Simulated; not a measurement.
**Run report: MnIr, single-point calculation (part 1 of 2)**

MnIr (slab, 12 atoms in the cell), computed with DFT PBE, scalar-relativistic, plane waves, PAW, spin-polarised.

The structure derives from an entry of the Crystallography Open Database. It belongs to a series of runs on one base structure; here: (1 0 1) slab cut from the bulk. Figures and captions count atoms from 1; the log counts them from 0 in places.

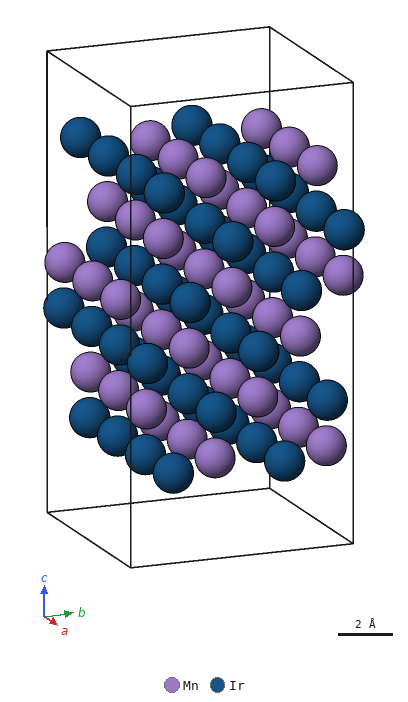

Fig. 1: The structure (spheres-only view of the 3 × 2 repeat of the cell, with the vacuum cut short, seen slightly off an axis).

Summary

```csv
quantity,value
outcome,converged
electrons treated,192
free energy,−95003.0181 eV
"work function, top face",4.99 eV
"work function, bottom face",4.99 eV
Fermi energy,8.270 eV
gap on the k-point mesh,none (metallic)
net moment of the cell,18.78 μB
integrated absolute moment,20.07 μB
work function (upper face),4.99 eV
largest force (length of the vector),0.832 eV/Å
hardware,"4 threads of AMD EPYC 7571, 32 GiB of memory available, shared host"
wall time,7.3 min (CPU time 29 min)
peak memory,2.6 GiB
```

Remarks

The electronic state found may not be the lowest one. The program warns: another magnetic order may lie lower; no lower state was ruled out; the exchange-correlation potential is rough where the density is thin. Spin–orbit coupling is left out, which matters for Ir.

Input file
```yaml
crystal:
  lattice:
    - [2.7816689666, 0.0, 0.0]
    - [0.0, 4.4905529104, 0.0]
    - [0.0, 0.0, 25.9185628134]
  atoms:
    - { symbol: Mn, position: [0.5, 0.8837171896, 0.2893678964], spin: 3.14 }
    - { symbol: Ir, position: [0.0, 0.3837171896, 0.2893678964] }
    - { symbol: Mn, position: [0.5, 0.2674343793, 0.3736207379], spin: 3.14 }
    - { symbol: Ir, position: [0.0, 0.7674343793, 0.3736207379] }
    - { symbol: Mn, position: [0.5, 0.6511515689, 0.4578735793], spin: 3.14 }
    - { symbol: Ir, position: [0.0, 0.1511515689, 0.4578735793] }
    - { symbol: Mn, position: [0.5, 0.0348687585, 0.5421264207], spin: 3.14 }
    - { symbol: Ir, position: [0.0, 0.5348687585, 0.5421264207] }
    - { symbol: Mn, position: [0.5, 0.4185859482, 0.6263792621], spin: 3.14 }
    - { symbol: Ir, position: [0.0, 0.9185859482, 0.6263792621] }
    - { symbol: Mn, position: [0.5, 0.8023031378, 0.7106321036], spin: 3.14 }
    - { symbol: Ir, position: [0.0, 0.3023031378, 0.7106321036] }
basis:
  ecutwfc: 420
kpoints:
  mp_grid: { grid: [12, 8, 1] }
hamiltonian:
  xc: pbe
scf:
  occupations: { method: gaussian, width: 0.1 }
output:
  forces: true
  stress: true
  eigenvalues: true
  populations: true
  write_density: true
  write_potential: true
  elf: true
  volumetric_format: npy
magnetization:
  spin_polarized: true
efield:
  axis: 3
  dipole_correction: true
  ramp_width: 0.04
```

Run as:
```bash
dft run input.yaml --threads 4 --pin off --max-ram 10240MiB --backend cpu --events-out ev --progress --plain --runs-dir out
```

The program's output
```
Engine: dft, x86_64-unknown-linux-gnu
Pseudopotentials: kind: paw
Pseudopotential: Mn, paw, valence charge 15, recommended cutoff 420 eV (normal), Mn.paw
Pseudopotential: Ir, paw, valence charge 17, recommended cutoff 420 eV (normal), Ir.paw
Functional definition: PBE
  parameter kappa = 0.804
  parameter beta = 0.06672455060314922
  exchange = pbe_x(kappa = kappa, mu = beta*pi^2/3)
  correlation = pbe_c(beta = beta)
Crystal: 12 atoms, lattice volume = 323.755 Å³
Basis set: ecut = 420 eV, 6357 PW (Γ), exchange–correlation on 40×64×360 points (8 copies of the dense FFT grid, shifted against one another)
Bands: 127, of which v1, the nominal top of the filled ones, is band 96 counted from 1 (95 counted from 0)
Symmetry: 2 space group operations
k-points: 35 of 96 (time reversal used)
Non-local potential: Mn, projectors of the file, l = 0: 3, l = 1: 2, l = 2: 3, l = 3: 1
Non-local potential: Ir, projectors of the file, l = 0: 3, l = 1: 2, l = 2: 2, l = 3: 1
PAW form: soft (Blöchl's): semilocal exchange-correlation on the pseudo side does not see the compensation charge
PAW one-centre angular grid: Mn, 590 points (default); XC on 64 Gauss nodes
PAW one-centre angular grid: Ir, 590 points (default); XC on 64 Gauss nodes
Initial density: superposition of atomic densities (neutral atoms: chi_scale 0, normalization atom)
Starting moments: Σ|m| = 18.84 μB on 6 of 12 sites
Initial wavefunctions: pseudopotential atomic-orbital guess
Functional: x = pbe(κ = 0.804, μ = 0.2195149727645171), c = pbe(β = 0.06672455060314922)
SCF iter   1: F=—  HF=-95005.958618 eV  |F-HF|=—  |Δ(HF+E_count)|=         —  Δρ=5.98e-2 (↑5.98e-2 ↓3.32e-2)  dr2=1.65e1  dr2_m=4.61e0  M=15.053 μB ∫|m|=16.034 μB  β_m=1.00  ethr=3.10e-3  p=0.000 e·Å  D=1.89e-13 V/Å  ΔV_dip=-0.00 eV  dr2_dipole=4.61e-6  V_vac-E_F(+/−)=7.20/7.20 eV  ⟨swp⟩=7.3  Hψ=37735  notcnv=0  defer=137
Mixer restart at iter 1: flushing history
efield: sawtooth ramp at fractional position 0.9800 (placed from the atoms, in the widest stretch of the axis that holds none; the zero of the levels goes with the place), width 0.0400; the density the first Hamiltonian is built on has a dipole p = 0.000 e·Å; the dipole correction subtracts the counter field D = 1.89e-13 V/Å, which shifts the + side's vacuum level by -0.00 eV against the − side's; the planar-averaged density in the ramp window peaks in size at 9.6e-7 e/Å³
preconditioner: auto → LDOS  [metal: Δε(μ)=0.001 eV  Ē_g=6.515 eV  σ=0.100 eV  W_gap=0.01  n_scr=72 (ndim 8)  ℏωp=20.2 eV  f_vac=0.443  D(μ)=16.00/eV (n_scr^D=162)]
spin=Collinear: LDOS preconditioning applied to the charge; magnetization (m = ρ↑ − ρ↓) channel mixes plain (no charge-response kernel on spin).
SCF iter   2: F=—  HF=-95002.846331 eV  |F-HF|=—  |Δ(HF+E_count)|=    3.11e0  Δρ=2.09e-2 (↑2.09e-2 ↓2.00e-2)  dr2=4.95e0  dr2_m=5.98e-1  M=14.947 μB ∫|m|=16.125 μB  β_m=0.37  ethr=3.10e-3  p=-0.000 e·Å  D=-4.74e-6 V/Å  ΔV_dip=0.00 eV  dr2_dipole=5.48e-5  V_vac-E_F(+/−)=6.50/6.50 eV  ⟨swp⟩=2.2  Hψ=14038  notcnv=0  defer=1038
density mixer auto → msr1: a metal under ldos (density of states about μ 2.62 of a free-electron gas's, 72 screened modes)
SCF iter   3: F=—  HF=-95002.173898 eV  |F-HF|=—  |Δ(HF+E_count)|=   6.72e-1  Δρ=1.81e-2 (↑1.30e-2 ↓1.81e-2)  dr2=1.00e0  dr2_m=6.04e-1  M=15.125 μB ∫|m|=16.411 μB  β_m=0.65  ethr=2.58e-3  p=-0.000 e·Å  D=-1.25e-5 V/Å  ΔV_dip=0.00 eV  dr2_dipole=3.94e-5  V_vac-E_F(+/−)=5.80/5.80 eV  ⟨swp⟩=2.0  Hψ=10783  notcnv=0  defer=1038
SCF iter   4: F=—  HF=-95002.831580 eV  |F-HF|=—  |Δ(HF+E_count)|=   6.58e-1  Δρ=9.85e-3 (↑9.26e-3 ↓9.85e-3)  dr2=6.54e-2  dr2_m=2.59e-1  M=16.251 μB ∫|m|=17.537 μB  β_m=0.82  ethr=5.21e-4  p=0.000 e·Å  D=1.96e-5 V/Å  ΔV_dip=-0.00 eV  dr2_dipole=5.20e-8  V_vac-E_F(+/−)=5.26/5.26 eV  ⟨swp⟩=2.7  Hψ=15383  notcnv=0  defer=1055
SCF iter   5: F=—  HF=-95003.819805 eV  |F-HF|=—  |Δ(HF+E_count)|=         —  Δρ=3.76e-2 (↑3.76e-2 ↓3.09e-2)  dr2=2.42e-1  dr2_m=3.44e0  M=18.807 μB ∫|m|=19.964 μB  β_m=1.00  ethr=3.41e-5  p=-0.000 e·Å  D=-3.77e-5 V/Å  ΔV_dip=0.00 eV  dr2_dipole=9.23e-11  V_vac-E_F(+/−)=5.20/5.20 eV  ⟨swp⟩=2.7  Hψ=17779  notcnv=0  defer=1055  κ⁻¹=1.0e-3(r=3)
SCF iter   6: F=—  HF=-95003.171161 eV  |F-HF|=—  |Δ(HF+E_count)|=   6.49e-1  Δρ=1.14e-2 (↑1.14e-2 ↓6.13e-3)  dr2=7.04e-1  dr2_m=1.50e-1  M=18.925 μB ∫|m|=20.101 μB  β_m=0.82  ethr=2.60e-5  p=0.000 e·Å  D=5.68e-5 V/Å  ΔV_dip=-0.00 eV  dr2_dipole=7.24e-7  V_vac-E_F(+/−)=5.07/5.07 eV  ⟨swp⟩=3.2  Hψ=20283  notcnv=0  defer=1052
SCF iter   7: F=—  HF=-95003.071445 eV  |F-HF|=—  |Δ(HF+E_count)|=   9.97e-2  Δρ=5.93e-3 (↑5.93e-3 ↓3.62e-3)  dr2=2.08e-1  dr2_m=4.08e-2  M=18.569 μB ∫|m|=19.791 μB  β_m=0.67  ethr=2.60e-5  p=-0.000 e·Å  D=-1.98e-5 V/Å  ΔV_dip=0.00 eV  dr2_dipole=1.80e-6  V_vac-E_F(+/−)=5.09/5.09 eV  ⟨swp⟩=3.0  Hψ=21264  notcnv=0  defer=1003
SCF iter   8: F=—  HF=-95003.022428 eV  |F-HF|=—  |Δ(HF+E_count)|=   4.90e-2  Δρ=2.52e-3 (↑2.52e-3 ↓9.83e-4)  dr2=1.38e-2  dr2_m=8.11e-3  M=18.764 μB ∫|m|=19.982 μB  β_m=0.71  ethr=2.60e-5  p=-0.000 e·Å  D=-9.84e-6 V/Å  ΔV_dip=0.00 eV  dr2_dipole=1.60e-7  V_vac-E_F(+/−)=5.05/5.05 eV  ⟨swp⟩=2.1  Hψ=16064  notcnv=0  defer=998
SCF iter   9: F=—  HF=-95003.018175 eV  |F-HF|=—  |Δ(HF+E_count)|=   4.25e-3  Δρ=4.78e-4 (↑3.48e-4 ↓4.78e-4)  dr2=1.51e-3  dr2_m=2.63e-4  M=18.772 μB ∫|m|=19.994 μB  β_m=0.71  ethr=7.21e-6  p=0.000 e·Å  D=6.00e-7 V/Å  ΔV_dip=-0.00 eV  dr2_dipole=3.61e-8  V_vac-E_F(+/−)=5.03/5.03 eV  ⟨swp⟩=2.2  Hψ=14619  notcnv=0  defer=998
SCF iter  10: F=—  HF=-95003.018208 eV  |F-HF|=—  |Δ(HF+E_count)|=   3.28e-5  Δρ=4.10e-4 (↑4.10e-4 ↓2.21e-4)  dr2=6.93e-4  dr2_m=2.36e-4  M=18.787 μB ∫|m|=20.013 μB  β_m=0.61  ethr=7.87e-7  p=-0.000 e·Å  D=-2.04e-6 V/Å  ΔV_dip=0.00 eV  dr2_dipole=4.35e-9  V_vac-E_F(+/−)=5.01/5.01 eV  ⟨swp⟩=3.2  Hψ=17327  notcnv=0  defer=998
SCF iter  11: F=—  HF=-95003.018061 eV  |F-HF|=—  |Δ(HF+E_count)|=   1.46e-4  Δρ=9.20e-5 (↑7.94e-5 ↓9.20e-5)  dr2=4.88e-5  dr2_m=1.24e-5  M=18.784 μB ∫|m|=20.014 μB  β_m=0.66  ethr=3.61e-7  p=-0.000 e·Å  D=-3.52e-7 V/Å  ΔV_dip=0.00 eV  dr2_dipole=6.51e-10  V_vac-E_F(+/−)=5.00/5.00 eV  ⟨swp⟩=2.2  Hψ=12634  notcnv=0  defer=998
SCF iter  12: F=—  HF=-95003.018070 eV  |F-HF|=—  |Δ(HF+E_count)|=   9.17e-6  Δρ=4.06e-5 (↑3.70e-5 ↓4.06e-5)  dr2=7.93e-6  dr2_m=3.73e-6  M=18.783 μB ∫|m|=20.012 μB  β_m=0.63  ethr=2.54e-8  p=-0.000 e·Å  D=-3.68e-7 V/Å  ΔV_dip=0.00 eV  dr2_dipole=1.08e-10  V_vac-E_F(+/−)=4.99/4.99 eV  ⟨swp⟩=2.0  Hψ=12703  notcnv=0  defer=998
SCF iter  13: F=—  HF=-95003.018073 eV  |F-HF|=—  |Δ(HF+E_count)|=   2.93e-6  Δρ=1.30e-5 (↑1.30e-5 ↓1.09e-5)  dr2=1.58e-6  dr2_m=2.33e-7  M=18.784 μB ∫|m|=20.013 μB  β_m=0.65  ethr=4.13e-9  p=-0.000 e·Å  D=-1.82e-7 V/Å  ΔV_dip=0.00 eV  dr2_dipole=2.95e-11  V_vac-E_F(+/−)=4.99/4.99 eV  ⟨swp⟩=2.2  Hψ=13395  notcnv=0  defer=998
SCF iter  14: F=—  HF=-95003.018074 eV  |F-HF|=—  |Δ(HF+E_count)|=   9.15e-7  Δρ=7.94e-6 (↑7.94e-6 ↓4.07e-6)  dr2=2.97e-7  dr2_m=8.33e-8  M=18.784 μB ∫|m|=20.013 μB  β_m=0.65  ethr=8.22e-10  p=-0.000 e·Å  D=-1.07e-7 V/Å  ΔV_dip=0.00 eV  dr2_dipole=1.86e-11  V_vac-E_F(+/−)=4.99/4.99 eV  ⟨swp⟩=3.2  Hψ=16022  notcnv=0  defer=998
SCF iter  15: F=—  HF=-95003.018074 eV  |F-HF|=—  |Δ(HF+E_count)|=   1.41e-7  Δρ=2.53e-6 (↑2.53e-6 ↓1.64e-6)  dr2=5.86e-8  dr2_m=9.56e-9  M=18.784 μB ∫|m|=20.014 μB  β_m=0.80  ethr=1.55e-10  p=-0.000 e·Å  D=-2.50e-8 V/Å  ΔV_dip=0.00 eV  dr2_dipole=1.37e-12  V_vac-E_F(+/−)=4.99/4.99 eV  ⟨swp⟩=2.1  Hψ=12417  notcnv=0  defer=998
SCF iter  16: F=-95003.018074 eV  HF=-95003.018074 eV  |F-HF|=1.43e-8  |Δ(HF+E_count)|=   4.03e-8  Δρ=9.57e-7 (↑9.57e-7 ↓9.32e-7)  dr2=2.11e-8  dr2_m=6.03e-10  M=18.784 μB ∫|m|=20.014 μB  ethr=3.05e-11  p=-0.000 e·Å  D=-2.92e-8 V/Å  ΔV_dip=0.00 eV  dr2_dipole=4.21e-12  V_vac-E_F(+/−)=4.99/4.99 eV  ⟨swp⟩=17.7  Hψ=74498  notcnv=0
SCF 1 converged in 16 iterations: F = -95003.018074 eV  dr2 = 2.11e-8
  greatest PAW one-centre occupation: 1.001 electrons in one spin orbital (limit 2), on the Mn atom at site 10 (counted from 0), in its partial waves of l = 1
```

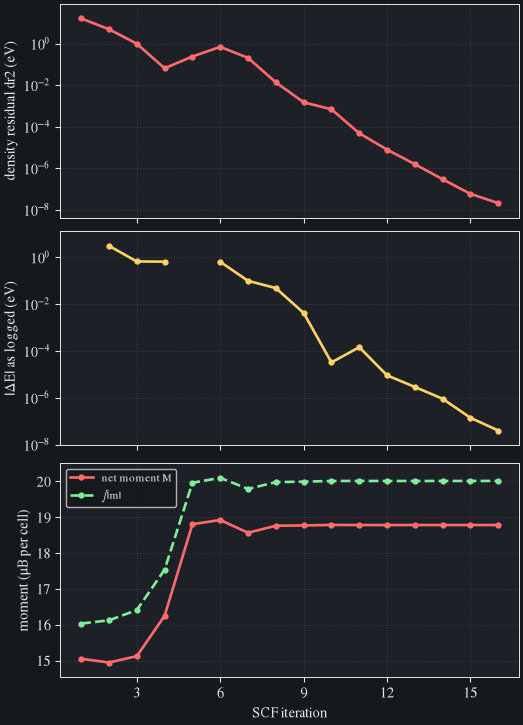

Fig. 2: Convergence of the self-consistent field: density residual dr2, size of the energy change and magnetic moment against the SCF iteration. The residual falls unevenly and jumps up by a factor of two or more 2 times on the way down. The net moment goes from 15.1 to 18.8 μB per cell.

```
WARN: an SCF from antiferromagnetic starting moments (-3.38, 0.00, 3.14, 0.00, -3.14, 0.00, 3.14, 0.00, -3.14, 0.00, 3.38, 0.00 Bohr magnetons, atom by atom) was not made, by what the run has read of turns of its moments that order reads lower: the deck asks for what bars it, or types moments that do (magnetization.spin_polarized, in the input reference, names some of the keys), or the run goes by scf.lower_state_search: light, the default, which as a rule tries one only behind a close that has lost an order of both signs, or on which an open d or half-filled 4f shell of a PAW file has lost a moment that was set nearer to Hund's than to what is left; or, under a Hubbard U, one that names an f shell that the input leaves bare beside given moments, or a larger moment for a shell of low spin that is given one. standard, with a start from the atoms, tries one behind each close (in a relaxation, ahead of its steps or at their end). To set out from that order, type those moments (crystal.atoms[].spin; where shells were raised to Hund's moment, beside crystal.symmetry.detect: false) under scf.lower_state_search: light. The bands of the close that named these starting moments, or of the one ahead of a search that led to it (under cold or Methfessel-Paxton smearing those of the Gaussian ahead of it) read a cost of -1170.63 meV for the turn to them, carried on from a small turn (-1170.63 by the pairs of d shells alone)
WARN: The output density's exchange-correlation potential varies sharply where the density is thin. Do not read a vacuum level from v_tot or v_xc, or from such a field of the output density. On a cell that repeats whose density bears no net charge and no dipole along the vacuum's axis use v_es (v_loc + v_h of the components); under efield.dipole_correction with no amplitude use v_es + v_field, which holds any external_charges[].barrier, or the levels of the report's work_function block, which leave it out; under a non-zero efield.amplitude the vacuum is tilted and has no level; on a cell that repeats and bears such a dipole with no correction it is tilted too, and efield.dipole_correction with no amplitude gives each side of its ramp a level where efield: is served; in a cell that repeats whose density bears a net charge (total_charge, or a fill off its count) it is curved and has none; of a slab under crystal.periodic whose density bears no net charge use v_es, which has a level on each side, short of where the two are joined; of another it falls or rises all the way out and has none; of a slab beside external_charges read slab_vacuum_level instead, which it has where they leave it neutral. The grid or the basis barely resolves most such structure, and the values can differ between equally converged runs; as a rule a tighter scf.convergence.dr2_threshold does not remove it. Where the density itself ripples (under the LDA too) a higher basis.ecutwfc lessens it. The files hold the spikes' plane waves up to the density's cutoff. Files: v_tot_of_output_density and the like, and their columns of v_z.tsv (output.write_potential); v_xc_of_output_density and the like, and their columns of v_comp_z.tsv (output.write_potential_components). Measured: with its Gaussian average of σ = 0.25 Å subtracted twice, the exchange-correlation potential is over 0.1 eV at 744 of the grid points where the equally averaged density (valence and model cores) is under 1e-3 e/Å³, and 0.963 eV at the most among them, at an averaged density of 2.6e-8 e/Å³. The input density's (outcome.potential() and, of a run that writes arrays, v_tot and v_xc) is over 0.1 eV, so measured, at 5 points of its own thin density, 0.174 eV at the most. See output.write_potential in the manual, Limitations
SCF converged after 16 iterations
Magnetization: 18.7842 μB (105.3921 up, 86.6079 down)
Absolute magnetization: 20.0654 μB (∫|ρ↑−ρ↓|, with the PAW one-centre terms)
Spin contamination: 1.1413 ħ² per cell (⟨S²⟩ above its minimum at these occupations)
Per-site moments (μB) at R_I (Å): [(3.3345535450297468, 1.0894754368581692), (-0.015471120652106988, 1.0894754368581692), (2.9581469291665896, 1.08947543664347), (0.002017885282728613, 1.08947543664347), (2.815099845999252, 1.0894754366434696), (0.0006149284917070638, 1.0894754366434696), (2.815099918800279, 1.0894754366068482), (0.0006149787195478525, 1.0894754366068482), (2.958146774077685, 1.0894754366068482), (0.00201776068864263, 1.0894754366068482), (3.3345533358712567, 1.0894754368581692), (-0.015471501497664485, 1.0894754368581692)]
Free energy (F): -95003.018074 eV
Harris-Foulkes:  -95003.018074 eV  (|F-HF|=1.43e-8)
Internal energy: -95002.953766 eV  (E = F + TS)
E sigma→0 (E₀):  -95002.985920 eV
Entropy (-TS):   -0.064308 eV (-5.359 meV/atom)
Fermi energy:    8.270152 eV
Dipole field:    D = 0.000002 V/Å  (p = 0.000004 e·Å, saw-weighted, corrected)
Work function:   Φ+ = 4.9881 eV   Φ− = 4.9882 eV
Levels:          The Fermi level and band energies are counted from a zero that moves with the ramp; work functions are not
--- Per-component energies (eV) ---
  E_band       = -4249.719609
  E_kinetic    = 5543.023766
  E_local      = -304701.853369  (includes V_loc(G=0)·N_el)
  E_nonlocal   = 1903.012837
  E_hartree    = 149429.197187
  E_xc         = -2282.466129
  E_vxc        = -2663.353306  (∫ρ·V_xc dr)
  E_paw        = -63145.939737  (= ΣΔE_a)
  E_vpaw       = -3188.906159  (= ΣTr[D̂ρ^β])
  E_aug_tail   = 0.000218  (compensation charges beyond the density's cutoff)
  E_efield     = 0.000000  (sawtooth field / dipole correction)
  E_vefield    = 0.000000  (∫n·V_field dr)
  E_ewald      = 118252.071461
  E_smearing   = -0.064308  (= −TS)
  E_closure    = 0.000000  (closes the sum)
  Σ components = -95003.018074   (vs F -95003.018074, Δ=0.00e0)
--- Forces (eV/Å), atoms counted from 1 ---
  atom   1  Mn     0.00000000    -0.03876830    -0.60734413
  atom   2  Ir     0.00000000    -0.11352514     0.82376689
  atom   3  Mn     0.00000000     0.08228406    -0.38993605
  atom   4  Ir     0.00000000     0.05875942     0.24423156
  atom   5  Mn     0.00000000     0.00794077    -0.01889054
  atom   6  Ir     0.00000000    -0.01091618     0.01402126
  atom   7  Mn     0.00000000    -0.00793707     0.01888745
  atom   8  Ir     0.00000000     0.01091358    -0.01402371
  atom   9  Mn     0.00000000    -0.08228769     0.38994111
  atom  10  Ir     0.00000000    -0.05875678    -0.24422557
  atom  11  Mn     0.00000000     0.03876979     0.60733905
  atom  12  Ir     0.00000000     0.11352384    -0.82377093
  max |Σ_I F_I| component: 3.61e-6 eV/Å
--- Stress (GPa, compression-positive) ---
       -2.123020       0.000000       0.000000
        0.000000      -1.660140       0.368833
        0.000000       0.368834      -0.691827
  P = ⅓ Tr σ = -1.4917 GPa (-14.917 kbar)
--- Band table (eV; the first three rows and the last of 70) ---
```
